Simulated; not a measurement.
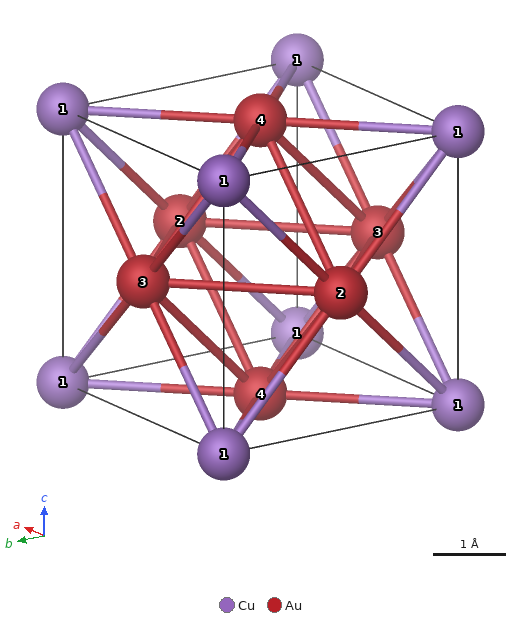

Fig. 1: The structure (ball-and-stick view of the cell of the calculation, seen at an oblique angle; atoms are numbered from 1 in the order of the input). An atom can appear more than once, as a periodic image.

**Run report: CuAu3, field-gradient calculation**

- system: CuAu3 (P4/mmm, 4 atoms in the cell)
- method: DFT, LDA, all-electron PAW with datasets made for the crystal, scalar-relativistic, no spin polarisation

The structure derives from an entry of the Crystallography Open Database. It belongs to a series of runs on one base structure; here: zz strain of +1 %, crystal datasets. Figures and captions count atoms from 1; the log counts them from 0 in places.

## Output
```
hamiltonian.pseudopotentials.datasets: crystal makes datasets for this crystal and solves the spheres of its atoms anew in each pass: cutoff 260.0 eV, the density's 1040.0 eV; recipe 6c01615d888e.33, for an error of 0.50 meV an atom under PBE, 2.0 meV for the cell; an energy difference from a run of another recipe may be off by several times the error for the cell, under r2SCAN by more, where some 0.1 meV an atom stays at smaller errors; Cu in spheres of 1.376 Å, 11 of its electrons in bands, 8 on its site; Au in spheres of 1.376 Å, 11 of its electrons in bands, 8 on its site; only band paths and densities of states list, in semicore columns, the levels of the semicore shells that are solved separately: 3s of Cu, 3p of Cu, 5s of Au, 5p of Au
band count auto-derived: 29 (N_el = 44.0; filled up to band 22; 27 by the electrons, moments and atoms)
Au: output.efg is read without spin–orbit coupling, which moves field gradients at and beside such atoms by some per cent and up to a factor of two; PAW files take it under magnetization.noncollinear and magnetization.spin_orbit
Engine: dft, aarch64-unknown-linux-gnu
Pseudopotentials: kind: all_electron
Pseudopotential: Cu, paw, valence charge 19, recommended cutoff 260 eV (normal), crystal/all_electron/lda/scalar/gaussian/Cu, Koelling and Harmon's equation, gaussian nucleus
Pseudopotential: Au, paw, valence charge 19, recommended cutoff 260 eV (normal), crystal/all_electron/lda/scalar/gaussian/Au, Koelling and Harmon's equation, gaussian nucleus
Functional definition: SPW92
  exchange = slater_x
  correlation = pw_c
Crystal: 4 atoms, lattice volume = 63.675 Å³
Basis set: ecut = 260 eV, 619 PW (Γ)
Bands: 29, of which v1, the nominal top of the filled ones, is band 22 counted from 1 (21 counted from 0)
Symmetry: 16 space group operations
Space group: P4/mmm (ITA 123), of the structure as read, at distance tolerance 4.0e-5 Å
k-points: 75 of 729
Non-local potential: Cu, projectors of the file, l = 0: 1, l = 1: 1, l = 2: 2
Non-local potential: Au, projectors of the file, l = 0: 1, l = 1: 1, l = 2: 2
PAW form: soft (Blöchl's): semilocal exchange-correlation on the pseudo side does not see the compensation charge
PAW one-centre angular grid: Cu, 590 points (default); XC on its mesh's 1925 points in the sphere
PAW one-centre angular grid: Au, 590 points (default); XC on its mesh's 1815 points in the sphere
Initial density: superposition of atomic densities (neutral atoms: chi_scale 0, normalization atom)
Initial wavefunctions: pseudopotential atomic-orbital guess
Functional: x = slater, c = lda
iter 1 solved again at ethr=1.69e-2 eV; its pass at ethr=1.00e-1 eV (dr2=7.43e0 eV) is discarded
SCF iter   1: F=—  HF=-1595789.200418 eV  |F-HF|=—  |Δ(HF+E_count)|=         —  Δρ=1.10e-1  dr2=7.69e0  ethr=1.69e-2  ⟨swp⟩=2.6  Hψ=11457  notcnv=0
preconditioner: auto → Kerker (q_TF=auto, 2.565 Å⁻¹)  [metal: Δε(μ)=0.016 eV  Ē_g=9.202 eV  σ=0.050 eV  W_gap=0.08  n_scr=18 (ndim 8)  ℏωp=30.9 eV  f_vac=0.000  D(μ)=1.45/eV (n_scr^D=6)]
SCF iter   2: F=—  HF=-1595788.320429 eV  |F-HF|=—  |Δ(HF+E_count)|=   8.80e-1  Δρ=6.48e-2  dr2=3.49e0  ethr=1.69e-2  ⟨swp⟩=3.0  Hψ=4737  notcnv=0
SCF iter   3: F=—  HF=-1595788.738005 eV  |F-HF|=—  |Δ(HF+E_count)|=   4.18e-1  Δρ=1.20e-1  dr2=1.16e1  ethr=7.94e-3  ⟨swp⟩=3.5  Hψ=5308  notcnv=1  defer=2  recentre
iter 4 solved again at ethr=6.16e-4 eV; its pass at ethr=7.94e-3 eV (dr2=2.71e-1 eV) is discarded
SCF iter   4: F=—  HF=-1595786.935077 eV  |F-HF|=—  |Δ(HF+E_count)|=    1.80e0  Δρ=1.84e-2  dr2=2.77e-1  ethr=6.16e-4  ⟨swp⟩=2.3  Hψ=9497  notcnv=0  defer=2
SCF iter   5: F=—  HF=-1595787.023873 eV  |F-HF|=—  |Δ(HF+E_count)|=   8.88e-2  Δρ=6.53e-3  dr2=1.94e-2  ethr=6.16e-4  ⟨swp⟩=3.1  Hψ=5138  notcnv=0  defer=4
SCF iter   6: F=—  HF=-1595787.056741 eV  |F-HF|=—  |Δ(HF+E_count)|=   3.29e-2  Δρ=2.44e-3  dr2=3.87e-3  ethr=4.41e-5  ⟨swp⟩=3.2  Hψ=6079  notcnv=0  defer=7
SCF iter   7: F=—  HF=-1595787.061277 eV  |F-HF|=—  |Δ(HF+E_count)|=   4.54e-3  Δρ=9.66e-4  dr2=6.28e-4  ethr=8.79e-6  ⟨swp⟩=2.1  Hψ=3864  notcnv=0  defer=4
SCF iter   8: F=—  HF=-1595787.061210 eV  |F-HF|=—  |Δ(HF+E_count)|=   6.68e-5  Δρ=4.71e-4  dr2=1.69e-4  ethr=1.43e-6  ⟨swp⟩=2.1  Hψ=4582  notcnv=0  defer=4
SCF iter   9: F=—  HF=-1595787.061172 eV  |F-HF|=—  |Δ(HF+E_count)|=   3.79e-5  Δρ=8.83e-5  dr2=6.74e-6  ethr=3.84e-7  ⟨swp⟩=3.0  Hψ=4142  notcnv=0  defer=2
SCF iter  10: F=—  HF=-1595787.061171 eV  |F-HF|=—  |Δ(HF+E_count)|=   1.40e-6  Δρ=3.10e-5  dr2=1.11e-6  ethr=1.53e-8  ⟨swp⟩=2.8  Hψ=3951  notcnv=0  defer=1
SCF iter  11: F=—  HF=-1595787.061171 eV  |F-HF|=—  |Δ(HF+E_count)|=   1.08e-7  Δρ=3.85e-5  dr2=1.32e-6  ethr=2.52e-9  ⟨swp⟩=3.0  Hψ=4227  notcnv=0  defer=1  recentre
SCF iter  12: F=-1595787.061171 eV  HF=-1595787.061171 eV  |F-HF|=7.22e-9  |Δ(HF+E_count)|=   4.34e-7  Δρ=3.73e-6  dr2=1.56e-8  ethr=2.52e-9  ⟨swp⟩=3.0  Hψ=4268  notcnv=0  defer=1
SCF 1 converged in 12 iterations: F = -1595787.061201 eV  dr2 = 1.56e-8
  Residual-converged pass: ⟨swp⟩=3.0  Hψ=4632  notcnv=0  max |occ|·‖R‖ = 6.6e-6 eV (tolerance 6.7e-6 eV)  dr2=1.55e-8  dr2_onsite=1.15e-8  max |Δocc| = 7.0e-11
  greatest PAW one-centre occupation: 0.953 electrons in one spin orbital (limit 2), on the Cu atom at site 0 (counted from 0), in its partial waves of l = 2
```

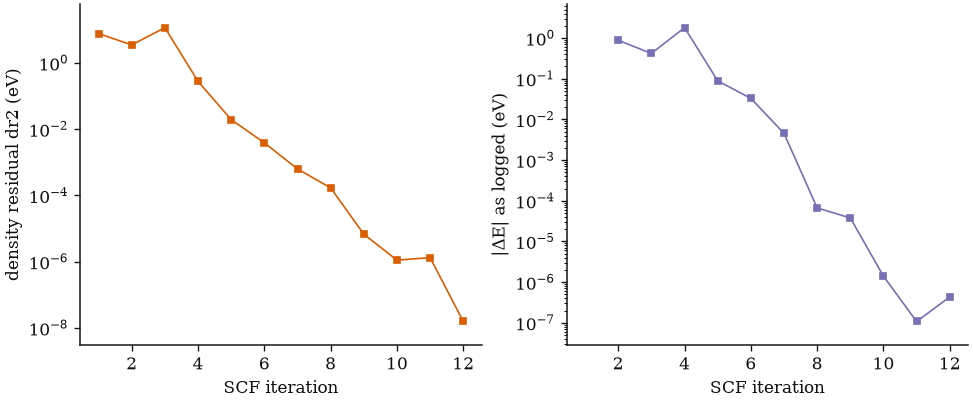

Fig. 2: Convergence of the self-consistent field: density residual dr2 and size of the energy change against the SCF iteration. The residual comes down, with one marked jump up, by a factor of about 3, at step 3.

```
SCF converged after 12 iterations
Free energy (F): -1595787.061201 eV
Harris-Foulkes:  -1595787.061201 eV  (|F-HF|=7.22e-9)
Internal energy: -1595787.052814 eV  (E = F + TS)
E sigma→0 (E₀):  -1595787.057008 eV
Entropy (-TS):   -0.008387 eV (-2.097 meV/atom)
Past the cutoff: the bands carry plane waves up to 1.75 times it, of which those up to 1.5 times it add -0.000700 eV an atom, each by itself; the spheres take 0.000569 eV an atom off the energy for waves past 1.75 times it
By the cutoff:   a pressure is off by up to 0.011 GPa (1.2 times the spheres' own share and the shells' term, over an atom's volume, and 0.004 GPa: a bound that held against runs at twice the plane waves)
Past the cutoffs: a stress includes 0.0019 GPa for waves and charges beyond them, in addition to the slope of what the spheres take
In the spheres:  the bands' charges fall short by 6.6e-7 e at most (sound up to 1e-3), those of shells solved beside the bands by 3.5e-7 e (sound up to 5e-4)
Fermi energy:    22.952646 eV
--- Per-component energies (eV) ---
  E_band       = 835.622168
  E_kinetic    = 585.279637
  E_local      = -6097.330561  (includes V_loc(G=0)·N_el)
  E_nonlocal   = 718.844231
  E_hartree    = 3309.263675
  E_xc         = -259.605757
  E_vxc        = -310.394293  (∫ρ·V_xc dr)
  E_paw        = -1607805.369820  (= ΣΔE_a)
  E_vpaw       = -26378.050483  (= ΣTr[D̂ρ^β])
  E_ewald      = -11936.885849
  E_smearing   = -0.008387  (= −TS)
  E_closure    = 25698.751629  (closes the sum)
  Σ components = -1595787.061201   (vs F -1595787.061201, Δ=0.00e0)
  The terms above E_closure are by the made datasets' own strengths, without shells solved beside the bands.
--- Forces (eV/Å), atoms counted from 1 ---
  atom   1  Cu    -0.00000000     0.00000000     0.00000000
  atom   2  Au    -0.00000000     0.00000000     0.00000000
  atom   3  Au    -0.00000000     0.00000000     0.00000000
  atom   4  Au    -0.00000000     0.00000000     0.00000000
  max |Σ_I F_I| component: 4.48e-29 eV/Å
--- Stress (GPa, compression-positive) ---
       -7.072939       0.000000       0.000000
        0.000000      -7.072939       0.000000
        0.000000       0.000000      -7.394501
  P = ⅓ Tr σ = -7.1801 GPa (-71.801 kbar)
  It holds what live shells' own plane waves past their cutoff add
--- PAW observables at the nuclei: V_zz in 10²¹ V/m², potentials from the cell's mean, atoms counted from 1 ---
  atom   1  Cu V_zz =    +0.019322   η = 0.0000   by run symmetry: allowed
            electrostatic potential = -3765.380926 V   contact ρ = 146835.154797 e/Å³
  atom   2  Au V_zz =    -4.673189   η = 0.0768   by run symmetry: allowed
            electrostatic potential = -16454.431412 V   contact ρ = 13020486.588617 e/Å³
  atom   3  Au V_zz =    -4.673189   η = 0.0768   by run symmetry: allowed
            electrostatic potential = -16454.431411 V   contact ρ = 13020486.588581 e/Å³
  atom   4  Au V_zz =    -4.768263   η = 0.0000   by run symmetry: allowed
            electrostatic potential = -16454.444258 V   contact ρ = 13020486.956133 e/Å³
--- Band table (eV; the first three rows and the last of 75) ---
  k-point 0: bands = ["13.0421", "15.5418", "16.3413", "16.3593", "16.3593", "16.4458", "16.4841", "18.8242", "18.8793", "18.8793", "20.0827", "20.1617", "21.0743", "21.2834", "21.2859", "21.4210", "21.4210", "21.4755", "21.4755", "21.4797", "21.5035", "23.8210", "23.9952", "23.9952", "28.6713", "28.8687"]
  k-point 1: bands = ["13.1851", "15.6269", "16.3790", "16.4354", "16.4354", "16.4675", "16.5910", "18.7675", "18.8983", "18.8983", "19.9868", "20.1794", "20.9682", "20.9937", "20.9937", "21.2218", "21.2577", "21.3832", "21.3832", "21.4799", "21.5036", "22.9527", "24.5330", "24.5330", "28.8297", "29.0280"]
  k-point 2: bands = ["13.6019", "15.8605", "16.4829", "16.5112", "16.6603", "16.6603", "16.8955", "18.6160", "18.9297", "18.9297", "19.7108", "20.2120", "20.2120", "20.2197", "20.6596", "21.0206", "21.1565", "21.1565", "21.1920", "21.4245", "21.4805", "21.5038", "25.6540", "25.6540", "28.7140", "28.7262"]
  k-point 74: bands = ["15.7758", "15.8217", "15.8818", "15.8883", "17.9727", "18.0063", "18.1048", "18.6857", "18.8321", "18.8446", "19.2895", "19.3535", "20.6030", "20.6179", "20.8510", "21.1011", "21.2142", "21.2348", "21.2938", "21.2978", "21.3094", "22.3257", "22.4390", "22.4436", "25.9716", "25.9910"]
```

The run was set up as follows.

## Input file
```yaml
crystal:
  lattice:
    - [3.98, 0.0, 0.0]
    - [0.0, 3.98, 0.0]
    - [0.0, 0.0, 4.0198]
  atoms:
    - { symbol: Cu, position: [0.0, 0.0, 0.0] }
    - { symbol: Au, position: [0.0, 0.5, 0.5] }
    - { symbol: Au, position: [0.5, 0.0, 0.5] }
    - { symbol: Au, position: [0.5, 0.5, 0.0] }
kpoints:
  mp_grid: { grid: [9, 9, 9] }
scf:
  occupations: { method: fermi_dirac, width: 0.05 }
hamiltonian:
  xc: lda
  pseudopotentials: { kind: all_electron, datasets: crystal }
output:
  forces: true
  stress: true
  eigenvalues: true
  efg: { contact_densities: true }
```

Launch command:
```bash
dft run input.yaml --threads 1 --pin off --max-ram 4096MiB --backend cpu --events-out ev --progress --plain --runs-dir out
```

## Results in brief

| quantity | value |
| --- | --- |
| outcome | converged |
| space group (tolerance 0.01 Å) | P4/mmm (123) |
| electrons in bands | 44 |
| free energy | −1595787.0612 eV |
| Fermi energy | 22.953 eV |
| pressure | −7.18 GPa |
| field gradient V_zz (10²¹ V/m²) | Cu 0.0193, Au −4.67, Au −4.67, Au −4.77 |
| largest force (length of the vector) | under 0.001 eV/Å |
| hardware | 1 thread of Arm Neoverse N1, 24 GiB of memory available, shared host |
| wall time | 64 s |
| peak memory | 0.94 GiB |

## Notes

Warnings of the run: the field gradients leave out spin–orbit coupling. Spin–orbit coupling is left out, which matters for Au. The cell is under a tension of 7.2 GPa at this level, so it is not at its volume of zero pressure.
